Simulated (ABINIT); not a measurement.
**TiSi: geometry relaxation (part 4 of 4)**

The same run, continued: TiSi (2 atoms in the cell); Kohn-Sham DFT of a periodic cell, PBEsol, PseudoDojo NC SR PBEsol v0.4.1 standard, no spin polarisation (ABINIT 10.8.3); cutoff 1142.88 eV, 8×8×5 k-mesh, fermi-dirac of 0.05 eV. The structure derives from a Materials Project entry.

Geometry of the input (Å; fractional positions):
```
1.8162  -2.1176  0.0000
1.8162  2.1176  0.0000
0.0000  0.0000  3.8039
Ti 0.5000  0.5000  0.0000
Si 0.0000  0.0000  0.5000
```

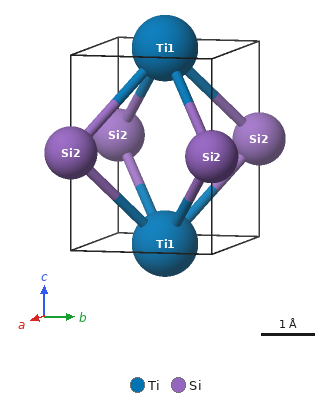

The geometry at step 5 of the log (ball-and-stick view of the cell of the calculation, seen slightly off an axis; atoms are numbered from 1 in the order of the input).

Output, continued:
```
 Cartesian coordinates (xcart) [bohr]
  3.42790531483394E+00 -9.65738270381880E-18  0.00000000000000E+00
  0.00000000000000E+00  0.00000000000000E+00  3.56452008222958E+00
 Reduced coordinates (xred)
  5.00000000000000E-01  5.00000000000000E-01  0.00000000000000E+00
  0.00000000000000E+00  0.00000000000000E+00  5.00000000000000E-01
 Cartesian forces (fcart) [Ha/bohr]; max,rms= 0.00000E+00 0.00000E+00 (free atoms)
 -0.00000000000000E+00 -0.00000000000000E+00 -0.00000000000000E+00
 -0.00000000000000E+00 -0.00000000000000E+00 -0.00000000000000E+00
 Gradient of E wrt nuclear positions in reduced coordinates (gred)
 -0.00000000000000E+00  0.00000000000000E+00  0.00000000000000E+00
 -0.00000000000000E+00  0.00000000000000E+00  0.00000000000000E+00
 Scale of Primitive Cell (acell) [bohr]
  5.20213548883090E+00  5.20213548883090E+00  7.12904016445917E+00
 Real space primitive translations (rprimd) [bohr]
  3.42790531483394E+00 -3.91301402970741E+00  0.00000000000000E+00
  3.42790531483394E+00  3.91301402970741E+00  0.00000000000000E+00
  0.00000000000000E+00  0.00000000000000E+00  7.12904016445917E+00
 Unitary Cell Volume (ucvol) [Bohr^3]=  1.91249927669687E+02
 Angles (23,13,12)= [degrees]
  9.00000000000000E+01  9.00000000000000E+01  9.75615402122204E+01
 Lengths [Bohr]
  5.20213548883090E+00  5.20213548883090E+00  7.12904016445917E+00
 Stress tensor in cartesian coordinates (strten) [Ha/bohr^3]
  6.20887639756623E-08  0.00000000000000E+00  0.00000000000000E+00
  0.00000000000000E+00 -5.90878541314316E-07  0.00000000000000E+00
  0.00000000000000E+00  0.00000000000000E+00  1.10402336131465E-06
 Total energy (etotal) [Ha]= -6.35780598358500E+01

 Difference of energy with previous step (new-old):
           Absolute (Ha)=-8.60975E-08
           Relative     =-1.35420E-09

--- Iteration: ( 9/50) Internal Cycle: (1/1)
--------------------------------------------------------------------------------

---SELF-CONSISTENT-FIELD CONVERGENCE--------------------------------------------

--- !BeginCycle
iteration_state: {dtset: 1, itime: 9, icycle: 1, }
solver: {iscf: 7, nstep: 80, nline: 4, wfoptalg: 0, }
tolerances: {tolvrs: 1.00E-12, }
...

     iter   Etot(hartree)      deltaE(h)  residm     vres2
 ETOT  1  -63.578059669282    -6.358E+01 4.771E-05 1.683E-03
 ETOT  2  -63.578059744816    -7.553E-08 4.432E-05 1.090E-03
 ETOT  3  -63.578059845239    -1.004E-07 3.594E-05 1.305E-04
 ETOT  4  -63.578059863140    -1.790E-08 4.162E-05 1.503E-07
 ETOT  5  -63.578059863194    -5.392E-11 3.290E-05 6.676E-09
 ETOT  6  -63.578059863194     7.105E-14 3.880E-05 1.642E-09
 ETOT  7  -63.578059863195    -1.066E-12 3.007E-05 6.512E-12
 ETOT  8  -63.578059863195     3.624E-13 3.611E-05 1.286E-12
 ETOT  9  -63.578059863194     1.229E-12 2.748E-05 4.089E-14

 At SCF step    9       vres2   =  4.09E-14 < tolvrs=  1.00E-12 =>converged.

 Cartesian components of stress tensor (hartree/bohr^3)
  sigma(1 1)=  2.47256110E-07  sigma(3 2)=  0.00000000E+00
  sigma(2 2)= -2.54656412E-07  sigma(3 1)=  0.00000000E+00
  sigma(3 3)=  3.53059107E-07  sigma(2 1)=  0.00000000E+00

--- !ResultsGS
iteration_state: {dtset: 1, itime: 9, icycle: 1, }
comment   : Summary of ground state results
lattice_vectors:
- [  3.4281553,  -3.9133783,   0.0000000, ]
- [  3.4281553,   3.9133783,   0.0000000, ]
- [  0.0000000,   0.0000000,   7.1279156, ]
lattice_lengths: [   5.20257,    5.20257,    7.12792, ]
lattice_angles: [ 90.000,  90.000,  97.563, ] # degrees, (23, 13, 12)
lattice_volume:   1.9125151E+02
convergence: {deltae:  1.229E-12, res2:  4.089E-14, residm:  2.748E-05, diffor: null, }
etotal    :  -6.35780599E+01
entropy   :   0.00000000E+00
fermie    :   3.90224272E-01
cartesian_stress_tensor: # hartree/bohr^3
- [  2.47256110E-07,   0.00000000E+00,   0.00000000E+00, ]
- [  0.00000000E+00,  -2.54656412E-07,   0.00000000E+00, ]
- [  0.00000000E+00,   0.00000000E+00,   3.53059107E-07, ]
pressure_GPa:  -3.3899E-03
xred      :
- [  5.0000E-01,   5.0000E-01,   0.0000E+00, Ti]
- [  0.0000E+00,   0.0000E+00,   5.0000E-01, Si]
cartesian_forces: # hartree/bohr
- [ -0.00000000E+00,  -0.00000000E+00,  -0.00000000E+00, ]
- [ -0.00000000E+00,  -0.00000000E+00,  -0.00000000E+00, ]
force_length_stats: {min:   0.00000000E+00, max:   0.00000000E+00, mean:   0.00000000E+00, }
...

 Integrated electronic density in atomic spheres:
 ------------------------------------------------
 Atom  Sphere_radius  Integrated_density
    1        2.00000          9.61369083
    2        2.00000          1.76120941

---OUTPUT-----------------------------------------------------------------------

 Cartesian coordinates (xcart) [bohr]
  3.42815533035125E+00 -9.61694337355006E-18  0.00000000000000E+00
  0.00000000000000E+00  0.00000000000000E+00  3.56395780360825E+00
 Reduced coordinates (xred)
  5.00000000000000E-01  5.00000000000000E-01  0.00000000000000E+00
  0.00000000000000E+00  0.00000000000000E+00  5.00000000000000E-01
 Cartesian forces (fcart) [Ha/bohr]; max,rms= 0.00000E+00 0.00000E+00 (free atoms)
 -0.00000000000000E+00 -0.00000000000000E+00 -0.00000000000000E+00
 -0.00000000000000E+00 -0.00000000000000E+00 -0.00000000000000E+00
 Gradient of E wrt nuclear positions in reduced coordinates (gred)
 -0.00000000000000E+00  0.00000000000000E+00  0.00000000000000E+00
 -0.00000000000000E+00  0.00000000000000E+00  0.00000000000000E+00
 Scale of Primitive Cell (acell) [bohr]
  5.20257421771117E+00  5.20257421771117E+00  7.12791560721650E+00
 Real space primitive translations (rprimd) [bohr]
  3.42815533035125E+00 -3.91337827481287E+00  0.00000000000000E+00
  3.42815533035125E+00  3.91337827481287E+00  0.00000000000000E+00
  0.00000000000000E+00  0.00000000000000E+00  7.12791560721650E+00
 Unitary Cell Volume (ucvol) [Bohr^3]=  1.91251507083172E+02
 Angles (23,13,12)= [degrees]
  9.00000000000000E+01  9.00000000000000E+01  9.75626845974094E+01
 Lengths [Bohr]
  5.20257421771117E+00  5.20257421771117E+00  7.12791560721650E+00
 Stress tensor in cartesian coordinates (strten) [Ha/bohr^3]
  2.47256109605840E-07  0.00000000000000E+00  0.00000000000000E+00
  0.00000000000000E+00 -2.54656411785917E-07  0.00000000000000E+00
  0.00000000000000E+00  0.00000000000000E+00  3.53059107296994E-07
 Total energy (etotal) [Ha]= -6.35780598631935E+01

 Difference of energy with previous step (new-old):
           Absolute (Ha)=-2.73435E-08
           Relative     =-4.30078E-10

--- Iteration: (10/50) Internal Cycle: (1/1)
--------------------------------------------------------------------------------

---SELF-CONSISTENT-FIELD CONVERGENCE--------------------------------------------

--- !BeginCycle
iteration_state: {dtset: 1, itime: 10, icycle: 1, }
solver: {iscf: 7, nstep: 80, nline: 4, wfoptalg: 0, }
tolerances: {tolvrs: 1.00E-12, }
...

     iter   Etot(hartree)      deltaE(h)  residm     vres2
 ETOT  1  -63.578059841086    -6.358E+01 4.736E-05 1.378E-04
 ETOT  2  -63.578059864894    -2.381E-08 3.095E-05 1.510E-05
 ETOT  3  -63.578059867852    -2.957E-09 2.933E-05 1.068E-07
 ETOT  4  -63.578059867861    -9.400E-12 2.346E-05 5.306E-08
 ETOT  5  -63.578059867868    -6.665E-12 2.579E-05 2.564E-09
 ETOT  6  -63.578059867867     1.009E-12 1.914E-05 2.386E-12
 ETOT  7  -63.578059867867    -3.979E-13 2.288E-05 1.262E-13

 At SCF step    7       vres2   =  1.26E-13 < tolvrs=  1.00E-12 =>converged.

 Cartesian components of stress tensor (hartree/bohr^3)
  sigma(1 1)=  7.89454724E-08  sigma(3 2)=  0.00000000E+00
  sigma(2 2)= -3.22281691E-08  sigma(3 1)=  0.00000000E+00
  sigma(3 3)=  1.79086788E-08  sigma(2 1)=  0.00000000E+00

--- !ResultsGS
iteration_state: {dtset: 1, itime: 10, icycle: 1, }
comment   : Summary of ground state results
lattice_vectors:
- [  3.4280722,  -3.9136693,   0.0000000, ]
- [  3.4280722,   3.9136693,   0.0000000, ]
- [  0.0000000,   0.0000000,   7.1275286, ]
lattice_lengths: [   5.20274,    5.20274,    7.12753, ]
lattice_angles: [ 90.000,  90.000,  97.568, ] # degrees, (23, 13, 12)
lattice_volume:   1.9125071E+02
convergence: {deltae: -3.979E-13, res2:  1.262E-13, residm:  2.288E-05, diffor: null, }
etotal    :  -6.35780599E+01
entropy   :   0.00000000E+00
fermie    :   3.90215132E-01
cartesian_stress_tensor: # hartree/bohr^3
- [  7.89454724E-08,   0.00000000E+00,   0.00000000E+00, ]
- [  0.00000000E+00,  -3.22281691E-08,   0.00000000E+00, ]
- [  0.00000000E+00,   0.00000000E+00,   1.79086788E-08, ]
pressure_GPa:  -6.3379E-04
xred      :
- [  5.0000E-01,   5.0000E-01,   0.0000E+00, Ti]
- [  0.0000E+00,   0.0000E+00,   5.0000E-01, Si]
cartesian_forces: # hartree/bohr
- [ -0.00000000E+00,  -0.00000000E+00,  -0.00000000E+00, ]
- [ -0.00000000E+00,  -0.00000000E+00,  -0.00000000E+00, ]
force_length_stats: {min:   0.00000000E+00, max:   0.00000000E+00, mean:   0.00000000E+00, }
...

 Integrated electronic density in atomic spheres:
 ------------------------------------------------
 Atom  Sphere_radius  Integrated_density
    1        2.00000          9.61368621
    2        2.00000          1.76121342

---OUTPUT-----------------------------------------------------------------------

 Cartesian coordinates (xcart) [bohr]
  3.42807219800878E+00 -9.58463359819146E-18  0.00000000000000E+00
  0.00000000000000E+00  0.00000000000000E+00  3.56376427712588E+00
 Reduced coordinates (xred)
  5.00000000000000E-01  5.00000000000000E-01  0.00000000000000E+00
  0.00000000000000E+00  0.00000000000000E+00  5.00000000000000E-01
 Cartesian forces (fcart) [Ha/bohr]; max,rms= 0.00000E+00 0.00000E+00 (free atoms)
 -0.00000000000000E+00 -0.00000000000000E+00 -0.00000000000000E+00
 -0.00000000000000E+00 -0.00000000000000E+00 -0.00000000000000E+00
 Gradient of E wrt nuclear positions in reduced coordinates (gred)
 -0.00000000000000E+00  0.00000000000000E+00  0.00000000000000E+00
 -0.00000000000000E+00  0.00000000000000E+00  0.00000000000000E+00
 Scale of Primitive Cell (acell) [bohr]
  5.20273835095492E+00  5.20273835095492E+00  7.12752855425176E+00
 Real space primitive translations (rprimd) [bohr]
  3.42807219800878E+00 -3.91366929539740E+00  0.00000000000000E+00
  3.42807219800878E+00  3.91366929539740E+00  0.00000000000000E+00
  0.00000000000000E+00  0.00000000000000E+00  7.12752855425176E+00
 Unitary Cell Volume (ucvol) [Bohr^3]=  1.91250705770143E+02
 Angles (23,13,12)= [degrees]
  9.00000000000000E+01  9.00000000000000E+01  9.75682855203784E+01
 Lengths [Bohr]
  5.20273835095492E+00  5.20273835095492E+00  7.12752855425176E+00
 Stress tensor in cartesian coordinates (strten) [Ha/bohr^3]
  7.89454723589683E-08  0.00000000000000E+00  0.00000000000000E+00
  0.00000000000000E+00 -3.22281690535997E-08  0.00000000000000E+00
  0.00000000000000E+00  0.00000000000000E+00  1.79086788471700E-08
 Total energy (etotal) [Ha]= -6.35780598678671E+01

 Difference of energy with previous step (new-old):
           Absolute (Ha)=-4.67360E-09
           Relative     =-7.35097E-11

 At Broyd/MD step  10, gradients are converged :
  max grad (force/stress) = 7.8945E-06 < tolmxf= 2.0000E-05 ha/bohr (free atoms)

================================================================================

 ----iterations are completed or convergence reached----

 Mean square residual over all n,k,spin=   42.000E-09; max=  22.878E-06
 reduced coordinates (array xred) for    2 atoms
       0.500000000000      0.500000000000      0.000000000000
       0.000000000000      0.000000000000      0.500000000000
 rms dE/dt=  0.0000E+00; max dE/dt=  0.0000E+00; dE/dt below (all hartree)
    1       0.000000000000      0.000000000000      0.000000000000
    2       0.000000000000      0.000000000000      0.000000000000

 cartesian coordinates (angstrom) at end:
    1      1.81405768328572    -0.00000000000000     0.00000000000000
    2      0.00000000000000     0.00000000000000     1.88586283920583

 cartesian forces (hartree/bohr) at end:
    1     -0.00000000000000    -0.00000000000000    -0.00000000000000
    2     -0.00000000000000    -0.00000000000000    -0.00000000000000
 frms,max,avg= 0.0000000E+00 0.0000000E+00   0.000E+00  0.000E+00  0.000E+00 h/b

 cartesian forces (eV/Angstrom) at end:
    1     -0.00000000000000    -0.00000000000000    -0.00000000000000
    2     -0.00000000000000    -0.00000000000000    -0.00000000000000
 frms,max,avg= 0.0000000E+00 0.0000000E+00   0.000E+00  0.000E+00  0.000E+00 e/A
 length scales=  5.202738350955  5.202738350955  7.127528554252 bohr
              =  2.753170567749  2.753170567749  3.771725678412 angstroms
 Fermi (or HOMO) energy (hartree) =   0.39022   Average Vxc (hartree)=  -0.43887
 Eigenvalues (hartree) for nkpt=  63  k points:
 kpt#   1, nband= 12, wtk=  0.00313, kpt=  0.0000  0.0000  0.0000 (reduced coord)
  -1.68395   -0.82114   -0.80444   -0.80150   -0.04916    0.29597    0.32650    0.34303
   0.45418    0.47580    0.50254    0.58750
      occupation numbers for kpt#   1
   2.00000    2.00000    2.00000    2.00000    2.00000    2.00000    2.00000    2.00000
   0.00000    0.00000    0.00000    0.00000
 prteigrs : prtvol=0 or 1, do not print more k-points.

--- !EnergyTerms
iteration_state     : {dtset: 1, itime: 10, icycle: 1, }
comment             : Components of total free energy in Hartree
kinetic             :  2.52657940573511E+01
hartree             :  1.48013906737844E+01
xc                  : -1.02945155926365E+01
Ewald energy        : -4.55066499804386E+01
psp_core            :  1.89354707631241E+00
local_psp           : -5.07446393715816E+01
non_local_psp       :  1.00743950062457E+00
internal            : -6.35776336365843E+01
'-kT*entropy'       : -4.26231282832559E-04
total_energy        : -6.35780598678671E+01
total_energy_eV     : -1.73004714383464E+03
band_energy         : -6.32656288778159E+00
...

 Cartesian components of stress tensor (hartree/bohr^3)
  sigma(1 1)=  7.89454724E-08  sigma(3 2)=  0.00000000E+00
  sigma(2 2)= -3.22281691E-08  sigma(3 1)=  0.00000000E+00
  sigma(3 3)=  1.79086788E-08  sigma(2 1)=  0.00000000E+00

-Cartesian components of stress tensor (GPa)         [Pressure= -6.3379E-04 GPa]
- sigma(1 1)=  2.32265599E-03  sigma(3 2)=  0.00000000E+00
- sigma(2 2)= -9.48185470E-04  sigma(3 1)=  0.00000000E+00
- sigma(3 3)=  5.26891523E-04  sigma(2 1)=  0.00000000E+00

== END DATASET(S) ==============================================================
================================================================================

 -outvars: echo values of variables after computation  --------
            acell      5.2027383510E+00  5.2027383510E+00  7.1275285543E+00 Bohr
           etotal     -6.3578059868E+01
            fcart     -0.0000000000E+00 -0.0000000000E+00 -0.0000000000E+00
                      -0.0000000000E+00 -0.0000000000E+00 -0.0000000000E+00
            rprim      6.5889767403E-01 -7.5223258050E-01  0.0000000000E+00
                       6.5889767403E-01  7.5223258050E-01  0.0000000000E+00
                       0.0000000000E+00  0.0000000000E+00  1.0000000000E+00
           strten      7.8945472359E-08 -3.2228169054E-08  1.7908678847E-08
                       0.0000000000E+00  0.0000000000E+00  0.0000000000E+00
           xangst      1.8140576833E+00 -5.0719696716E-18  0.0000000000E+00
                       0.0000000000E+00  0.0000000000E+00  1.8858628392E+00
             xred      5.0000000000E-01  5.0000000000E-01  0.0000000000E+00
                       0.0000000000E+00  0.0000000000E+00  5.0000000000E-01
 Calculation completed.
```

Trajectory as extended XYZ (Å, eV, eV/Å), 10 frames, from step=0 to step=9:
```
2
Lattice="1.8162 -2.1176 0.0000 1.8162 2.1176 0.0000 0.0000 0.0000 3.8039" Properties=species:S:1:pos:R:3:forces:R:3 step=0 energy=-1730.03327
Ti    1.8162    0.0000    0.0000    0.0000   0.0000   0.0000
Si    0.0000    0.0000    1.9020    0.0000   0.0000   0.0000
2
Lattice="1.8100 -2.1069 0.0000 1.8100 2.1069 0.0000 0.0000 0.0000 3.7875" Properties=species:S:1:pos:R:3:forces:R:3 step=1 energy=-1730.04127
Ti    1.8100    0.0000    0.0000    0.0000   0.0000   0.0000
Si    0.0000    0.0000    1.8938    0.0000   0.0000   0.0000
2
Lattice="1.8023 -2.0884 0.0000 1.8023 2.0884 0.0000 0.0000 0.0000 3.7645" Properties=species:S:1:pos:R:3:forces:R:3 step=2 energy=-1730.04594
Ti    1.8023    0.0000    0.0000    0.0000   0.0000   0.0000
Si    0.0000    0.0000    1.8822    0.0000   0.0000   0.0000
2
Lattice="1.8037 -2.0861 0.0000 1.8037 2.0861 0.0000 0.0000 0.0000 3.7657" Properties=species:S:1:pos:R:3:forces:R:3 step=3 energy=-1730.04623
Ti    1.8037    0.0000    0.0000    0.0000   0.0000   0.0000
Si    0.0000    0.0000    1.8829    0.0000   0.0000   0.0000
2
Lattice="1.8125 -2.0716 0.0000 1.8125 2.0716 0.0000 0.0000 0.0000 3.7733" Properties=species:S:1:pos:R:3:forces:R:3 step=4 energy=-1730.04714
Ti    1.8125    0.0000    0.0000    0.0000   0.0000   0.0000
Si    0.0000    0.0000    1.8866    0.0000   0.0000   0.0000
2
Lattice="1.8132 -2.0709 0.0000 1.8132 2.0709 0.0000 0.0000 0.0000 3.7735" Properties=species:S:1:pos:R:3:forces:R:3 step=5 energy=-1730.04714
Ti    1.8132    0.0000    0.0000    0.0000   0.0000   0.0000
Si    0.0000    0.0000    1.8868    0.0000   0.0000   0.0000
2
Lattice="1.8135 -2.0707 0.0000 1.8135 2.0707 0.0000 0.0000 0.0000 3.7734" Properties=species:S:1:pos:R:3:forces:R:3 step=6 energy=-1730.04714
Ti    1.8135    0.0000    0.0000    0.0000   0.0000   0.0000
Si    0.0000    0.0000    1.8867    0.0000   0.0000   0.0000
2
Lattice="1.8140 -2.0707 0.0000 1.8140 2.0707 0.0000 0.0000 0.0000 3.7725" Properties=species:S:1:pos:R:3:forces:R:3 step=7 energy=-1730.04714
Ti    1.8140    0.0000    0.0000    0.0000   0.0000   0.0000
Si    0.0000    0.0000    1.8863    0.0000   0.0000   0.0000
2
Lattice="1.8141 -2.0709 0.0000 1.8141 2.0709 0.0000 0.0000 0.0000 3.7719" Properties=species:S:1:pos:R:3:forces:R:3 step=8 energy=-1730.04714
Ti    1.8141    0.0000    0.0000    0.0000   0.0000   0.0000
Si    0.0000    0.0000    1.8860    0.0000   0.0000   0.0000
2
Lattice="1.8141 -2.0710 0.0000 1.8141 2.0710 0.0000 0.0000 0.0000 3.7717" Properties=species:S:1:pos:R:3:forces:R:3 step=9 energy=-1730.04714
Ti    1.8141    0.0000    0.0000    0.0000   0.0000   0.0000
Si    0.0000    0.0000    1.8859    0.0000   0.0000   0.0000
```

Key numbers:

- outcome: converged
- space group (tolerance 0.01 Å): Cmmm (65)
- electrons treated: 16
- free energy: −1730.0471 eV
- Fermi energy: 10.618 eV
- gap on the k-point mesh: none (metallic)
- pressure: 0.00 GPa
- final volume: 28.34 Å³
- largest force (length of the vector) at the end: under 0.001 eV/Å
- final cell: a = 2.753 Å, b = 2.753 Å, c = 3.772 Å, α = 90.00°, β = 90.00°, γ = 97.57°
- hardware: 1 thread of Arm Neoverse V2, 24 GiB of memory available, shared host
- wall time: 9.1 min
- peak memory: 0.11 GiB
